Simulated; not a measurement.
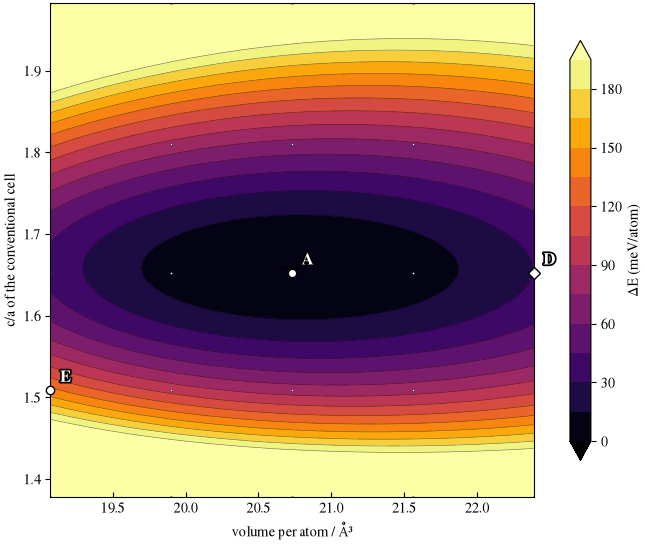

SiGe (P6_3mc, No. 186; 4 atoms in the cell). The energy is mapped over volume and the cell's shape. First axis: volume per atom. Second axis: c/a of the conventional cell. Nothing is relaxed (fractional coordinates fixed). Grid: 5 × 5 points. Points are written as (first, second). Energies are in meV/atom, from the lowest grid point. The band gap closes in part of the range. Method: DFT LDA, scalar-relativistic, plane waves, PAW. Settings: cutoff 420 eV, k-mesh 12×12×6 in the order of the run's cell vectors, gaussian smearing 0.03 eV, no spin polarisation.

The picture shows filled contours, dots at the grid points, one colour for all values above the top of the scale, lettered points. Between grid points the surface is interpolated.

Question: Rank the lettered points by energy, lowest first.

Answer: A (0 meV/atom), D (30 meV/atom), E (139 meV/atom).

PAW datasets: the set soft_1.

The run behind this (4 atoms in its input) took 11 min (wall time) on one thread of Arm Neoverse N1. The command was `dft run input.yaml --threads 1 --pin off --max-ram 2048MiB --backend cpu --events-out ev --progress --plain --runs-dir out`. The host was shared, and the program was a development build.
